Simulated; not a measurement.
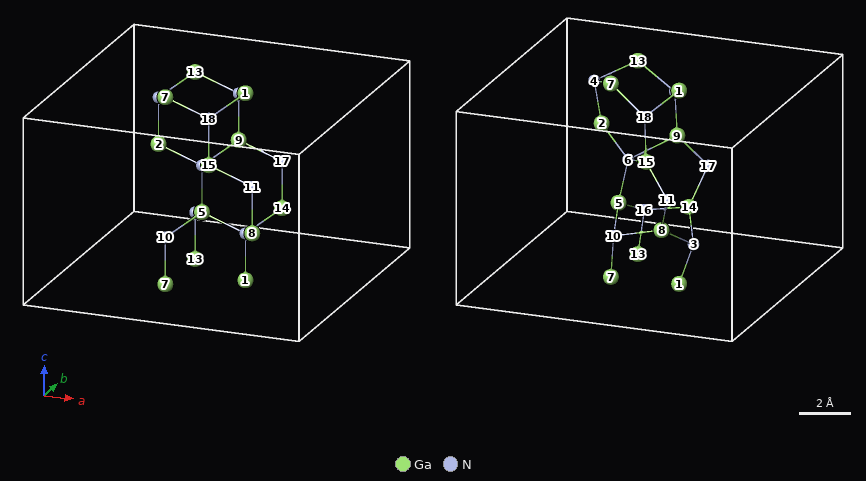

Two geometries of a wire of composition GaN, drawn at one scale. One is the start of a relaxation, the other its converged end. The picture is a ball-and-stick view of the cell of the calculation, with the vacuum cut short, seen slightly off an axis.

Level of theory: DFT PBE, scalar-relativistic, plane waves, PAW. Settings: plane-wave cutoff 420 eV; k-point mesh 1 × 1 × 4; occupations gaussian; smearing width 0.05 eV; collinear spin; cell relaxed at fixed a, b, alpha, beta, gamma; force threshold 0.02 eV/Å; at most 45 steps.

Question: Which one is relaxed?

Answer: The right one is the relaxed one. Case: wire along [1 1 1], 18 atoms a period. The energy falls by 6.974 eV per cell of the calculation in 15 accepted moves (20 points after the start). The largest force component goes from 2.4 to 0.0059 eV/Å. The line search rejected the trial steps at points 12, 14, 16 of the run, counted from 0. At 2 points the geometry stayed and the basis and grid were re-selected for the new cell (energy shift of 23.7 meV per cell of the calculation at most each time). The largest moves relative to the centre of the atoms, 1.08 Å, are those of Ga atoms. By element the largest moves are Ga 1.08 Å, N 1.00 Å. Along the periodic axis the drawn cell goes c 7.878 → 8.146 Å (+3.4 %). Near-neighbour distances that change, for instance: Ga–N 3.771 → 2.029 Å, Ga–N 1.970 → 3.469 Å, Ga–N 1.970 → 2.302 Å, Ga–N 1.970 → 1.780 Å. New near contacts form, among them: Ga–N (3.77 → 2.03 Å). Near contacts open, among them: Ga–N (1.97 → 3.47 Å). Bond angles that change, for instance: N–Ga–N 109.5° → 150.6°, N–Ga–N 109.5° → 139.6°, Ga–N–Ga 109.5° → 130.1°. The program noted that the starting moments weren't kept. The run may lie on a higher electronic state than the lowest, so the end point isn't shown to be the ground-state structure. Cost: 9.2 min on 4 threads of Intel(R) Xeon(R) 6975P-C (Granite Rapids), on a shared host, peak memory 3.4 GiB.
